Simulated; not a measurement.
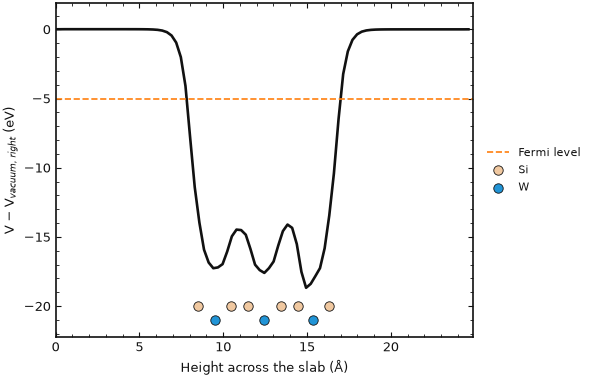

Plane-averaged electrostatic potential energy of an electron across the slab; circles at the bottom mark the heights of the atoms (positions after relaxation).

Structure: a (101) slab cut from Si₂W (I4/mmm), ended by Si planes, 9 atoms in the cell.

Method: DFT PBEsol, scalar-relativistic, plane waves, PAW, no spin polarisation, 10×7×1 k mesh, 420 eV cutoff, Gaussian smearing of 0.1 eV.

Q: Read off the work function of each face.

A: The work function is 5.06 eV on the top face and 5.07 eV on the bottom face. The two vacuum levels nearly agree, so the slab has next to no dipole along its normal.

Q: How thick are slab and vacuum?

A: The outermost atoms are 7.8 Å apart, which leaves 17.1 Å of vacuum in a cell 24.9 Å high.

Spin-orbit coupling is left out, which matters for W.

Timing: a run of the PBEsol relaxation behind this (9 atoms in its input) took 1.9 min of wall time on 2 threads of Intel Xeon Platinum 8259CL (Skylake/Cascade Lake), with a peak memory of 0.84 GiB. The host was shared with other jobs. The program was a development build.
